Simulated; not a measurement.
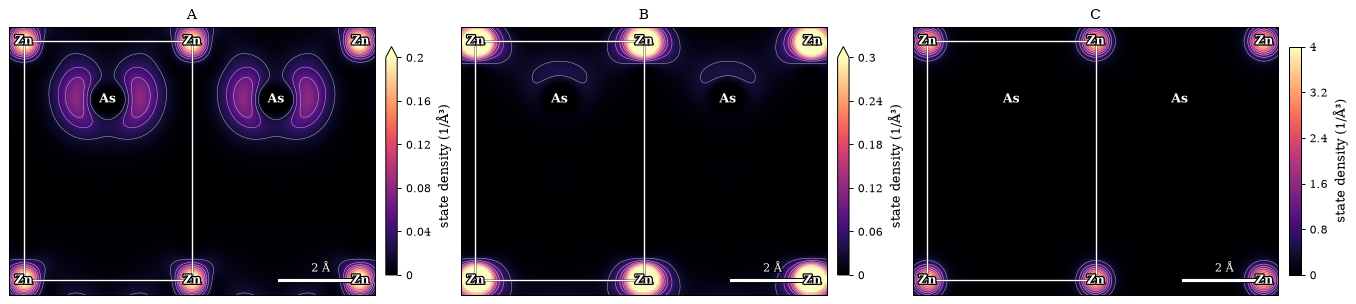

ZnGeAs2: densities of the states in three energy windows, on the (100) plane of the conventional cell.

Space group P-4m2; the calculation finds a residual pressure of about −3 GPa at this fixed cell. No gap opens at this level; semilocal functionals can close small gaps. The cell comes from a database of computed structures, not from a measurement.

Method: DFT r2SCAN, scalar-relativistic, plane waves, PAW.

In a PAW calculation such maps are meaningful between the atoms, not at the nuclei.

```xyz
4
Lattice="4.0455 0.0000 0.0000 0.0000 4.0455 0.0000 0.0000 0.0000 5.7517" Properties=species:S:1:pos:R:3 pbc="T T T"
Zn    2.0228    2.0228    0.0000
Ge    0.0000    0.0000    2.8758
As    2.0228    0.0000    4.3569
As    0.0000    2.0228    1.3948
```

### The windows, about the Fermi level, are −9.4 to −7.6 eV, −7.2 to −4.8 eV and −0.25 to +0.25 eV. Which panel shows which?

Panel A: −0.25 to +0.25 eV, the states at the Fermi level, mainly As 4p (85 %).
Panel B: −9.4 to −7.6 eV, a separate group of bands, mainly Ge 4s (35 %), As 4p (25 %) and Zn 3d (25 %).
Panel C: −7.2 to −4.8 eV, the lower third of the occupied valence band, mainly Zn 3d (85 %).
The characters are Löwdin shares on a minimal set of atomic orbitals.

Cost: of two timed runs behind this (inputs of 4 atoms), the shorter needed 56 s of wall time and the longer 2.8 min, on one thread of Arm Neoverse N1. Launch command: `dft run input.yaml --threads 1 --pin off --max-ram 2560MiB --backend cpu --events-out ev --progress --plain --runs-dir out`. The hosts were shared, so the times are rough. The program was a development build.
